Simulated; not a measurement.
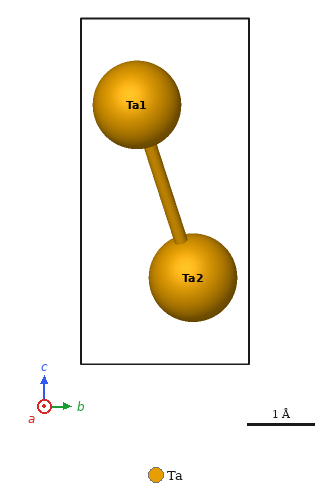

Figure 1. The structure as given in the input (ball-and-stick view of the cell of the calculation, along the a axis; atoms are numbered from 1 in the order of the input). Near neighbours in the crystal (not all of them lie inside the picture): Ta has 12 Ta at 2.90 to 3.08 Å.

# Ta: a changed input and its effect

System: Ta (2 atoms in the cell).
Method of run A: DFT, LDA, all-electron LAPW, scalar-relativistic, spin-polarised.

The structure derives from a Materials Project entry. Text and figures count atoms from 1; the logs count them from 0 in places.

## The input, run A
```yaml
crystal:
  lattice:
    - [2.9003720726, 0.0, 0.0]
    - [-1.4501860363, 2.5117958953, 0.0]
    - [0.0, 0.0, 5.166274]
  atoms:
    - { symbol: Ta, position: [0.6666666667, 0.3333333333, 0.75], spin: 0.3 }
    - { symbol: Ta, position: [0.3333333333, 0.6666666667, 0.25], spin: 0.3 }
magnetization:
  spin_polarized: true
  initial_magnetization: 0.6
  spin_locking: { lock_magnetization: hard }
kpoints:
  mp_grid: { grid: [11, 11, 6] }
scf:
  occupations: { method: fermi_dirac, width: 0.05 }
  lower_state_search: "off"
hamiltonian:
  xc: lda
  pseudopotentials: { kind: all_electron, lapw: { basis_error: 0.001 } }
output:
  forces: true
  stress: true
  eigenvalues: false
```

Launched with:
```bash
dft run input.yaml --threads 1 --pin off --max-ram 3072MiB --backend cpu --events-out ev --progress --plain --runs-dir out
```

Hardware: 1 thread of Arm Neoverse V2, 24 GiB of memory available, shared host.

## Output, shortened to warnings, some set-up lines, iterations and results (run A)
```
Basis set: ecut = 252.23026840233712 eV, 337 PW (Γ), exchange–correlation at level 2
Symmetry: 24 space group operations
k-points: 64 of 726
Initial density: superposition of atomic densities (chi_scale 0.1, normalization cell)
[...]
SCF iter   1: F=—  HF=-848638.868839 eV  |F-HF|=—  |Δ(HF+E_count)|=         —  Δρ=1.44e-2 (↑1.44e-2 ↓1.27e-2)  dr2=1.91e-1  dr2_m=5.84e-4  M=0.600 μB ∫|m|=0.601 μB  β_m=0.30  …
SCF iter   2: F=—  HF=-848638.641046 eV  |F-HF|=—  |Δ(HF+E_count)|=   2.28e-1  Δρ=1.04e-2 (↑1.04e-2 ↓9.36e-3)  dr2=1.11e-1  dr2_m=2.69e-4  M=0.600 μB ∫|m|=0.601 μB  β_m=0.43  …
SCF iter   3: F=—  HF=-848638.560908 eV  |F-HF|=—  |Δ(HF+E_count)|=   8.01e-2  Δρ=5.48e-3 (↑5.48e-3 ↓5.13e-3)  dr2=3.78e-2  dr2_m=4.50e-5  M=0.600 μB ∫|m|=0.601 μB  β_m=0.47  …
SCF iter   4: F=—  HF=-848638.550922 eV  |F-HF|=—  |Δ(HF+E_count)|=         —  Δρ=2.85e-3 (↑2.85e-3 ↓2.79e-3)  dr2=1.22e-2  dr2_m=4.22e-6  M=0.600 μB ∫|m|=0.601 μB  β_m=0.73  …
SCF iter   5: F=—  HF=-848638.550207 eV  |F-HF|=—  |Δ(HF+E_count)|=   7.15e-4  Δρ=6.29e-4 (↑6.11e-4 ↓6.29e-4)  dr2=6.47e-4  dr2_m=3.74e-7  M=0.600 μB ∫|m|=0.601 μB  β_m=0.87  …
SCF iter   6: F=—  HF=-848638.550240 eV  |F-HF|=—  |Δ(HF+E_count)|=   3.26e-5  Δρ=1.88e-4 (↑1.88e-4 ↓1.85e-4)  dr2=5.54e-5  dr2_m=3.99e-8  M=0.600 μB ∫|m|=0.601 μB  β_m=0.93  …
SCF iter   7: F=—  HF=-848638.550237 eV  |F-HF|=—  |Δ(HF+E_count)|=   3.14e-6  Δρ=5.21e-5 (↑5.21e-5 ↓5.20e-5)  dr2=5.36e-6  dr2_m=8.55e-10  M=0.600 μB ∫|m|=0.601 μB  β_m=0.97 …
SCF iter   8: F=—  HF=-848638.550236 eV  |F-HF|=—  |Δ(HF+E_count)|=   1.03e-6  Δρ=1.31e-5 (↑1.29e-5 ↓1.31e-5)  dr2=2.77e-7  dr2_m=5.61e-10  M=0.600 μB ∫|m|=0.601 μB  β_m=0.98 …
SCF iter   9: F=-848638.550236 eV  HF=-848638.550236 eV  |F-HF|=4.19e-9  |Δ(HF+E_count)|=   5.31e-8  Δρ=4.22e-6 (↑4.19e-6 ↓4.22e-6)  dr2=2.21e-8  dr2_m=2.66e-11  M=0.600 μB …
SCF 1 converged in 9 iterations: F = -848638.550236 eV  dr2 = 2.21e-8
SCF converged after 9 iterations
Stability checked in part: among states of this total moment the steps that led to this state did not find it unstable. No probe was made; neither looks for a lower state of another moment (fixed_total_moment; see scf.lower_state_search)
Magnetization: 0.6000 μB (37.3000 up, 36.7000 down)
Absolute magnetization: 0.6009 μB (∫|ρ↑−ρ↓|)
Spin contamination: 0.0001 ħ² per cell (⟨S²⟩ above its minimum at these occupations)
Per-site moments (μB) at R_I (Å): [(0.2388000579221341, 1.45018601469097), (0.2388000579221341, 1.45018601469097)]
Free energy (F): -848638.550236 eV
Harris-Foulkes:  -848638.550236 eV  (|F-HF|=4.19e-9)
Internal energy: -848638.523862 eV  (E = F + TS)
E sigma→0 (E₀):  -848638.537049 eV
Entropy (-TS):   -0.026374 eV (-13.187 meV/atom)
Fermi energy:    23.671188 (↑ 23.832892, ↓ 23.509483) eV
--- Per-component energies (eV) ---
  E_band       = -3810.603719
  E_kinetic    = 947054.506820
  E_xc         = -16742.443813
  E_electrostatic = -1778950.586869  (all electrons and nuclei)
  E_smearing   = -0.026374  (= −TS)
  E_closure    = 0.000000  (closes the sum)
  E_atoms      = -848617.697876  (free atoms, spherical and without spin; not in F)
  Σ components = -848638.550236   (vs F -848638.550236, Δ=0.00e0)
  Basis errors (estimates in eV, not in F): energy 2.6e-4 per atom: plane waves 2.2e-4 (1.1e-4 summed), levels above the bands 5.9e-71, relativity 1.1e-8, radial functions 3.7e-5, core shells 9.0e-7; eigenvalues (radial functions only) 7.0e-7; not estimated: angular momenta, meshes, grids; target …
--- Forces (eV/Å), atoms counted from 1 ---
  atom   1  Ta     0.00000000     0.00000000     0.00000000
  atom   2  Ta     0.00000000    -0.00000000     0.00000000
  max |Σ_I F_I| component: 1.85e-17 eV/Å
--- Stress (GPa, compression-positive) ---
      -11.788170       0.000000       0.000000
        0.000000     -11.788170       0.000000
        0.000000       0.000000     -10.443761
  P = ⅓ Tr σ = -11.3400 GPa (-113.400 kbar)
settings of this run that can trade accuracy for cost: output.eigenvalues: false. Do not mix this run's numbers with those of runs without the same settings; the input reference describes each key
```

The input of run B differs as follows (lines with − go, lines with + come):
```diff
-  pseudopotentials: { kind: all_electron, lapw: { basis_error: 0.001 } }
+  pseudopotentials: { kind: paw }
-  eigenvalues: false
+  eigenvalues: true
```

Predict how the results change.

The total moment is fixed by the input in run A and run B, so the state need not be the lowest. The total energies belong to different models, so their difference says nothing on which is more stable or more accurate. The SCF takes 7 iterations against 9. The plane waves at Γ go from 337 to 725. On the same kind of shared host run B took about 0.091 times as long.

## Output, shortened to warnings, some set-up lines, iterations and results (run B)
```
Warning: output.stress: scf.convergence.dr2_threshold = 1e-7 eV (the SCF's general default) is looser than the 2e-10 eV advised for a printed stress (1e-10 eV for each atom of the cell: 2). What an SCF threshold leaves in a stress goes as its square root, and in the free energy as the threshold itself, and one threshold admits the most on a small cell: of the crystals measured, under no hybrid …
Basis set: ecut = 420 eV, 725 PW (Γ)
Symmetry: 24 space group operations
k-points: 64 of 726
Initial density: superposition of atomic densities (chi_scale 0.1, normalization cell)
[...]
SCF iter   1: F=—  HF=-19364.692174 eV  |F-HF|=—  |Δ(HF+E_count)|=         —  Δρ=2.58e-2 (↑2.58e-2 ↓1.83e-2)  dr2=5.98e-1  dr2_m=2.36e-2  M=0.600 μB ∫|m|=0.600 μB  β_m=0.30  …
SCF iter   2: F=—  HF=-19364.592672 eV  |F-HF|=—  |Δ(HF+E_count)|=   9.95e-2  Δρ=1.90e-2 (↑1.90e-2 ↓1.40e-2)  dr2=3.32e-1  dr2_m=1.20e-2  M=0.600 μB ∫|m|=0.600 μB  β_m=0.65  …
SCF iter   3: F=—  HF=-19364.484457 eV  |F-HF|=—  |Δ(HF+E_count)|=   1.08e-1  Δρ=1.58e-3 (↑1.53e-3 ↓1.58e-3)  dr2=2.39e-3  dr2_m=1.28e-5  M=0.600 μB ∫|m|=0.600 μB  β_m=0.82  …
SCF iter   4: F=—  HF=-19364.483730 eV  |F-HF|=—  |Δ(HF+E_count)|=   7.27e-4  Δρ=2.28e-4 (↑2.28e-4 ↓2.05e-4)  dr2=3.26e-5  dr2_m=2.60e-6  M=0.600 μB ∫|m|=0.600 μB  β_m=0.91  …
SCF iter   5: F=—  HF=-19364.483735 eV  |F-HF|=—  |Δ(HF+E_count)|=   4.45e-6  Δρ=3.39e-5 (↑3.39e-5 ↓3.01e-5)  dr2=8.94e-7  dr2_m=1.15e-8  M=0.600 μB ∫|m|=0.600 μB  β_m=0.96  …
SCF iter   6: F=-19364.483735 eV  HF=-19364.483735 eV  |F-HF|=7.36e-9  |Δ(HF+E_count)|=   4.69e-8  Δρ=3.77e-6 (↑3.58e-6 ↓3.77e-6)  dr2=1.85e-8  dr2_m=3.91e-10  M=0.600 μB …
SCF iter   7: F=-19364.483735 eV  HF=-19364.483735 eV  |F-HF|=1.27e-10  |Δ(HF+E_count)|=   4.83e-9  Δρ=6.63e-7 (↑6.21e-7 ↓6.63e-7)  dr2=5.48e-10  dr2_m=2.53e-12  M=0.600 μB …
SCF 1 converged in 7 iterations: F = -19364.483735 eV  dr2 = 5.48e-10
SCF converged after 7 iterations
Stability checked in part: among states of this total moment the steps that led to this state did not find it unstable. No probe was made; neither looks for a lower state of another moment (fixed_total_moment; see scf.lower_state_search)
Magnetization: 0.6000 μB (13.3000 up, 12.7000 down)
Absolute magnetization: 0.6000 μB (∫|ρ↑−ρ↓|, with the PAW one-centre terms)
Spin contamination: 0.0000 ħ² per cell (⟨S²⟩ above its minimum at these occupations)
Per-site moments (μB) at R_I (Å): [(0.1977348983230536, 1.1964034799478516), (0.1977348983230538, 1.1964034799478516)]
Free energy (F): -19364.483735 eV
Harris-Foulkes:  -19364.483735 eV  (|F-HF|=1.27e-10)
Internal energy: -19364.457386 eV  (E = F + TS)
E sigma→0 (E₀):  -19364.470560 eV
Entropy (-TS):   -0.026349 eV (-13.174 meV/atom)
Fermi energy:    17.770245 (↑ 17.932531, ↓ 17.607959) eV
--- Per-component energies (eV) ---
  E_band       = -238.644417
  E_kinetic    = 730.342866
  E_local      = -1165.818195  (includes V_loc(G=0)·N_el)
  E_nonlocal   = 40.540801
  E_hartree    = 399.127523
  E_xc         = -432.498847
  E_vxc        = -406.655943  (∫ρ·V_xc dr)
  E_paw        = -16297.256557  (= ΣΔE_a)
  E_vpaw       = -235.308998  (= ΣTr[D̂ρ^β])
  E_aug_tail   = 0.000301  (compensation charges beyond the density's cutoff)
  E_ewald      = -2639.413084
  E_core_change = 0.517806  (= ΣΔE_core)
  E_smearing   = -0.026349  (= −TS)
  E_closure    = -0.000000  (closes the sum)
  Σ components = -19364.483735   (vs F -19364.483735, Δ=0.00e0)
--- Forces (eV/Å), atoms counted from 1 ---
  atom   1  Ta     0.00000000     0.00000000     0.00000000
  atom   2  Ta    -0.00000000    -0.00000000     0.00000000
  max |Σ_I F_I| component: 1.73e-18 eV/Å
--- Stress (GPa, compression-positive) ---
      -11.740398       0.000000       0.000000
        0.000000     -11.740398       0.000000
        0.000000       0.000000     -10.457953
  P = ⅓ Tr σ = -11.3129 GPa (-113.129 kbar)
```

## The two runs side by side

| quantity | run A | run B |
| --- | --- | --- |
| outcome | converged | converged |
| free energy per atom (eV) | −424319.2751 | −9682.2419 |
| energy per atom, smearing taken to zero (eV) | −424319.2685 | −9682.2353 |
| net moment of the cell (μB) | 0.60 | 0.60 |
| absolute moment of the cell (μB) | 0.60 | 0.60 |
| pressure (GPa) | −11.34 | −11.31 |
| largest force (eV/Å) | 0.000 | 0.000 |
| SCF iterations | 9 | 7 |
| irreducible k-points | 64 | 64 |
| plane waves at Γ | 337 | 725 |
| wall time (shared host) | 47 s | 4.3 s |

For both runs: Spin–orbit coupling is left out, which matters for Ta. The cell is under a tension of 11.3 GPa at this level, so it is not at its volume of zero pressure. For run B: Warnings: the SCF threshold is looser than advised for the printed stress.
